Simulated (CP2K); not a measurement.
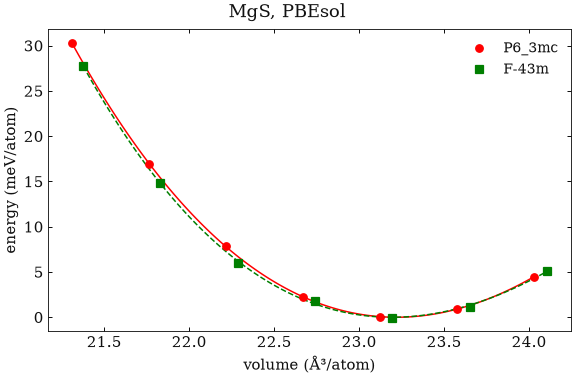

Plotted: energy against volume, with one curve for each structure, for MgS. Each energy curve has its own zero, so the curves don't rank the structures.

Method: DFT in Gaussian orbitals with a plane-wave density, no spin polarisation; energies at scaled volumes of the given cell, shape and fractions fixed, counted from the fit's minimum, third-order Birch-Murnaghan fit (CP2K 2026.2). Level: PBEsol.

```csv
setting,value
occupations,Fermi–Dirac
smearing width,0.05 eV
potentials,GTH PBE with UZH TZVP basis
density cutoff,19050 eV
```

Settings that differ: P6_3mc: k mesh 8×8×4; F-43m: k mesh 8×8×8.

Give the values behind the plot as a table.

P6_3mc:
| volume (Å³/atom) | energy (meV/atom) |
| --- | --- |
| 21.31 | 30.33 |
| 21.76 | 16.93 |
| 22.22 | 7.88 |
| 22.67 | 2.25 |
| 23.12 | 0.05 |
| 23.58 | 0.89 |
| 24.03 | 4.50 |

F-43m:
| volume (Å³/atom) | energy (meV/atom) |
| --- | --- |
| 21.38 | 27.77 |
| 21.83 | 14.82 |
| 22.29 | 5.95 |
| 22.74 | 1.78 |
| 23.20 | −0.03 |
| 23.65 | 1.18 |
| 24.10 | 5.13 |

Caveats: the atomic fractions, and in a volume scan the shape, are frozen while scaling, which makes layered, chain and framework solids too stiff.

Cost: of two timed runs behind this (PBEsol equation of state; inputs of 2 to 4 atoms), the shorter needed 96 s of wall time and the longer 2.2 min, on 1 to 3 threads of Arm Neoverse V1 or Arm Neoverse V2. The hosts were shared with other jobs.
